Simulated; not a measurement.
WSe₂: single-point calculation

System: WSe₂ (3 atoms in the cell).
Method: DFT, PBEsol, plane waves, PAW, no spin polarisation.

The structure derives from a Materials Project entry. Some settings of this run were made unusual or wrong on purpose.

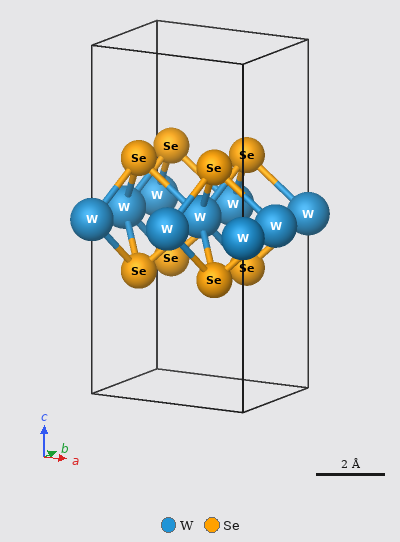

Figure 1. The structure (ball-and-stick view of the 2 × 2 repeat of the cell, with the vacuum cut short, seen slightly off an axis). Near neighbours in the crystal (not all of them lie inside the picture): W has 6 Se at 2.52 Å; Se has 3 W at 2.52 Å.

**Input**
```yaml
crystal:
  lattice:
    - [3.2700933682, 0.0, 0.0]
    - [-1.6350466841, 2.8319839296, 0.0]
    - [0.0, 0.0, 15.9947682918]
  atoms:
    - { symbol: W, position: [-1.0e-10, 1.0e-10, 0.0] }
    - { symbol: Se, position: [0.3333333334, 0.6666666666, 0.1045825788] }
    - { symbol: Se, position: [0.3333333334, 0.6666666666, 0.8954174212] }
basis:
  ecutwfc: 420
  ecutrho_ratio: 1
kpoints:
  mp_grid: { grid: [12, 12, 2] }
hamiltonian:
  xc: pbesol
scf:
  occupations: { method: gaussian, width: 0.02 }
  max_iter: 75
output:
  forces: true
  eigenvalues: true
  stress: true
```

Launched with:
```bash
dft run input.yaml --threads 1 --pin off --max-ram 2560MiB --backend cpu --events-out ev --progress --plain --runs-dir out
```

**The program's output**
```
Warning: basis.ecutrho_ratio = 1 (ecutrho = 420 eV) is below the records' recommended 1680 eV
settings of this run that can trade accuracy for cost: basis.ecutrho_ratio < 4. Do not mix this run's numbers with those of runs without the same settings; the input reference describes each key
Engine: dft, x86_64-unknown-linux-gnu
Pseudopotentials: kind: paw
Pseudopotential: W, paw, valence charge 14, recommended cutoff 420 eV (normal), W.paw
Pseudopotential: Se, paw, valence charge 16, recommended cutoff 420 eV (normal), Se.paw
Functional definition: PBEsol
  exchange = pbesol_x
  correlation = pbesol_c
Crystal: 3 atoms, lattice volume = 148.125 Å³
Basis set: ecut = 420 eV, 2969 PW (Γ), exchange–correlation on 32×32×160 points (8 copies of the dense FFT grid, shifted against one another)
Bands: 28, of which v1, the nominal top of the filled ones, is band 23 counted from 1 (22 counted from 0)
Symmetry: 12 space group operations
Space group: P-6m2 (ITA 187), of the structure as read, at distance tolerance 5.3e-5 Å
k-points: 38 of 288 (time reversal used)
Non-local potential: W, projectors of the file, l = 0: 3, l = 1: 2, l = 2: 2, l = 3: 1
Non-local potential: Se, projectors of the file, l = 0: 2, l = 1: 2, l = 2: 3, l = 3: 1
PAW form: soft (Blöchl's): semilocal exchange-correlation on the pseudo side does not see the compensation charge
PAW frozen core: W, regenerated for the run's functional, and the local potential with it (the file was generated under x = pbe(κ = 0.804, μ = 0.2195149727645171), c = pbe(β = 0.06672455060314922))
PAW frozen core: Se, regenerated for the run's functional, and the local potential with it (the file was generated under x = pbe(κ = 0.804, μ = 0.2195149727645171), c = pbe(β = 0.06672455060314922))
PAW one-centre angular grid: W, 590 points (default); XC on 64 Gauss nodes
PAW one-centre angular grid: Se, 590 points (default); XC on 64 Gauss nodes
Initial density: superposition of atomic densities (neutral atoms: chi_scale 0, normalization atom), corrected by the library's trained network
Initial wavefunctions: pseudopotential atomic-orbital guess
Functional: x = pbesol(κ = 0.804, μ = 0.12345679012345678), c = pbesol(β = 0.046)
SCF iter   1: F=—  HF=-21108.822358 eV  |F-HF|=—  |Δ(HF+E_count)|=         —  Δρ=4.35e-3  dr2=2.62e-2  ethr=1.77e-3  ⟨swp⟩=8.8  Hψ=5098  notcnv=0
preconditioner: auto → none  [insulator: Δε(μ)=1.698 eV  Ē_g=8.850 eV  σ=0.020 eV  W_gap=1.00  n_scr=16 (ndim 8)  ℏωp=12.9 eV  f_vac=0.435  D(μ)=0.00/eV (n_scr^D=0)  ε∞_Penn≈3.1]
SCF iter   2: F=—  HF=-21108.836710 eV  |F-HF|=—  |Δ(HF+E_count)|=   1.44e-2  Δρ=4.46e-3  dr2=9.97e-2  ethr=5.69e-5  ⟨swp⟩=3.8  Hψ=2278  notcnv=0  defer=38
SCF iter   3: F=—  HF=-21108.823832 eV  |F-HF|=—  |Δ(HF+E_count)|=   1.29e-2  Δρ=1.80e-3  dr2=5.83e-3  ethr=5.69e-5  ⟨swp⟩=3.0  Hψ=1591  notcnv=0  defer=38
SCF iter   4: F=—  HF=-21108.824386 eV  |F-HF|=—  |Δ(HF+E_count)|=   5.54e-4  Δρ=4.14e-4  dr2=1.27e-4  ethr=1.27e-5  ⟨swp⟩=2.0  Hψ=1429  notcnv=0
automatic band count: iteration 4 solves 27 bands in place of 28: the levels show a gap, and the empty bands left out lie too high to hold charge; the band table lists the bands solved (type scf.n_extra_bands for more)
SCF iter   5: F=—  HF=-21108.824459 eV  |F-HF|=—  |Δ(HF+E_count)|=   7.38e-5  Δρ=8.89e-5  dr2=1.04e-5  ethr=2.76e-7  ⟨swp⟩=2.4  Hψ=2033  notcnv=0
SCF iter   6: F=—  HF=-21108.821319 eV  |F-HF|=—  |Δ(HF+E_count)|=   3.14e-3  Δρ=5.19e-5  dr2=4.57e-6  ethr=2.26e-8  ⟨swp⟩=3.6  Hψ=2460  notcnv=0
SCF iter   7: F=—  HF=-21108.821321 eV  |F-HF|=—  |Δ(HF+E_count)|=   2.42e-6  Δρ=3.50e-5  dr2=9.98e-7  ethr=9.94e-9  ⟨swp⟩=2.0  Hψ=1286  notcnv=0
SCF iter   8: F=-21108.821324 eV  HF=-21108.821324 eV  |F-HF|=2.08e-8  |Δ(HF+E_count)|=   2.85e-6  Δρ=1.85e-6  dr2=2.45e-8  ethr=2.17e-10  ⟨swp⟩=5.9  Hψ=5378  notcnv=0
SCF 1 converged in 8 iterations: F = -21108.821324 eV  dr2 = 2.45e-8
  greatest PAW one-centre occupation: 1.000 electrons in one spin orbital (limit 2), on the Se atom at site 2 (counted from 0), in its partial waves of l = 2
```

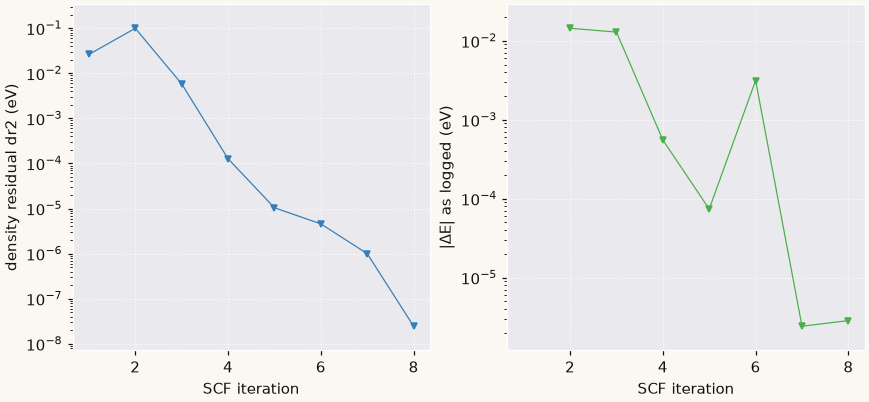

Figure 2. Convergence of the self-consistent field: density residual dr2 and size of the energy change against the SCF iteration. The residual comes down, with one marked jump up, by a factor of about 4, at step 2.

```
SCF converged after 8 iterations
Free energy (F): -21108.821324 eV
Harris-Foulkes:  -21108.821324 eV  (|F-HF|=2.08e-8)
Internal energy: -21108.821324 eV  (E = F + TS)
E sigma→0 (E₀):  -21108.821324 eV
Fermi energy:    2.967917 eV
--- Per-component energies (eV) ---
  E_band       = -1329.164319
  E_kinetic    = 691.352141
  E_local      = -30601.059784  (includes V_loc(G=0)·N_el)
  E_nonlocal   = -1181.746294
  E_hartree    = 14947.586163
  E_xc         = -473.916010
  E_vxc        = -437.309309  (∫ρ·V_xc dr)
  E_paw        = -12172.160459  (= ΣΔE_a)
  E_vpaw       = 307.639725  (= ΣTr[D̂ρ^β])
  E_aug_tail   = -3.236747  (compensation charges beyond the density's cutoff)
  E_ewald      = 7682.120973
  E_core_change = 2.238693  (= ΣΔE_core)
  E_smearing   = -0.000000  (= −TS)
  E_closure    = -0.000000  (closes the sum)
  Σ components = -21108.821324   (vs F -21108.821324, Δ=0.00e0)
--- Forces (eV/Å), atoms counted from 1 ---
  atom   1  W      0.00000000    -0.00000000     0.00000000
  atom   2  Se     0.00000000     0.00000000    -0.10052733
  atom   3  Se     0.00000000     0.00000000     0.10052733
  max |Σ_I F_I| component: 4.63e-18 eV/Å
--- Stress (GPa, compression-positive) ---
        8.164363       0.000000       0.000000
       -0.000000       8.164363       0.000000
        0.000000       0.000000       9.934445
  P = ⅓ Tr σ = 8.7544 GPa (87.544 kbar)
--- Band table (eV; the first three rows and the last of 38) ---
  k-point 0: bands = ["-71.6843", "-45.5755", "-45.5755", "-45.5750", "-45.5750", "-45.5428", "-45.5428", "-45.5415", "-45.5415", "-45.5222", "-45.5200", "-36.2673", "-36.0213", "-36.0213", "-12.7720", "-11.4816", "-4.2042", "-0.2233", "-0.2233", "-0.1513", "0.9594", "0.9594", "1.7067", "5.1941", "5.1941", "5.3666", "5.3666"]
  k-point 1: bands = ["-71.6841", "-45.5755", "-45.5755", "-45.5750", "-45.5750", "-45.5428", "-45.5428", "-45.5415", "-45.5415", "-45.5222", "-45.5200", "-36.2673", "-36.0212", "-36.0212", "-12.7720", "-11.4816", "-4.2041", "-0.2232", "-0.2232", "-0.1514", "0.9595", "0.9595", "1.7069", "5.1942", "5.1942", "5.3666", "5.3666"]
  k-point 2: bands = ["-71.6835", "-45.5754", "-45.5751", "-45.5750", "-45.5746", "-45.5428", "-45.5428", "-45.5417", "-45.5415", "-45.5221", "-45.5199", "-36.2639", "-36.0382", "-36.0252", "-12.6640", "-11.4268", "-4.0663", "-0.5457", "-0.3738", "-0.1178", "0.7750", "0.9717", "1.6828", "4.8746", "4.9433", "5.2241", "5.3836"]
  k-point 37: bands = ["-71.6715", "-45.5734", "-45.5722", "-45.5722", "-45.5720", "-45.5448", "-45.5441", "-45.5428", "-45.5426", "-45.5199", "-45.5173", "-36.2091", "-36.2082", "-36.1799", "-10.3747", "-10.2807", "-3.3789", "-3.2471", "-2.3532", "-1.6475", "-1.2707", "-0.2542", "2.1256", "3.8214", "4.9599", "5.7546", "7.2962"]
settings of this run that can trade accuracy for cost: basis.ecutrho_ratio < 4. Do not mix this run's numbers with those of runs without the same settings; the input reference describes each key
```

**What the run reported**

| quantity | value |
| --- | --- |
| outcome | converged |
| space group (tolerance 0.01 Å) | P-6m2 (187) |
| electrons treated | 46 |
| free energy | −21108.8213 eV |
| Fermi energy | 2.968 eV |
| gap on the k-point mesh | 1.68 eV |
| pressure | 8.75 GPa |
| largest force (length of the vector) | 0.101 eV/Å |
| hardware | 1 thread of Intel Xeon @ 2.50GHz (Skylake/Cascade Lake), 64 GiB of memory available, shared host |
| wall time | 13 s |
| peak memory | 0.43 GiB |

**What went wrong**

A setting was made wrong on purpose: a density cutoff below the usual four times the waves' (`basis.ecutrho_ratio`). The density grid cannot represent the products of the waves. The run converged all the same; its numbers are those of the faulty input and shouldn't be used. The program warns: the cutoff is below the recommended one.
